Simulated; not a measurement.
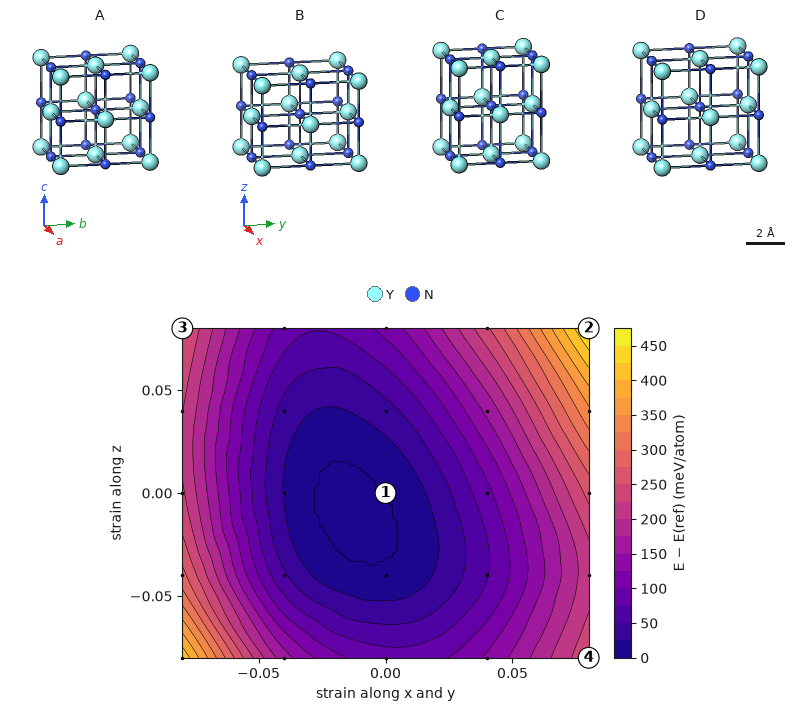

A scan of crystalline YN (Fm-3m): the cell is strained equally along x and y and separately along z, with the atoms kept at their fractional coordinates. x, y and z are the Cartesian axes of the input. The map is interpolated between the computed points (dots). The frames are shuffled; each belongs to one numbered point. A ball-and-stick model of the conventional cell (4 times the calculation's cell), seen slightly off an axis. Lengths and directions refer to the drawn axes.

These are results of an electronic-structure code, DFT LDA, scalar-relativistic, plane waves, PAW, not measurements. (plane-wave cutoff 420 eV; k-point mesh 12 × 12 × 12; occupations gaussian; smearing width 0.03 eV; no spin polarisation). Energies (free energies at the smearing named) are counted from the cell as listed in its source, which wasn't relaxed.

Q: Which frame belongs to which numbered point?

A: Point 1 is frame A, at (0.000, 0.000) and 0 meV/atom; 2 is frame D, at (0.080, 0.080) and 455 meV/atom; 3 is frame C, at (−0.080, 0.080) and 255 meV/atom; 4 is frame B, at (0.080, −0.080) and 245 meV/atom. In pairs of (strain along x and y; strain along z): the lowest computed point lies at (0.000, 0.000) (0 meV/atom), the highest at (0.080, 0.080) (455 meV/atom). The valley is tilted: raising the in-plane strain is made harder by raising the strain along z. Over the ranges scanned the energy rises more along the first axis, the in-plane strain. The pressure runs from −27.6 GPa at (0.080, 0.080) to 60.9 GPa at (−0.080, −0.080).

Run times: 25 of the runs behind this (LDA single point; inputs of 2 atoms) took 2.3 to 6.7 s of wall time each (median 4.7 s), on one thread of Arm Neoverse N1. Launch command: `dft run input.yaml --threads 1 --pin off --max-ram 1228MiB --backend cpu --events-out ev --progress --plain --runs-dir out`. The hosts were shared with other jobs. The program was a development build.
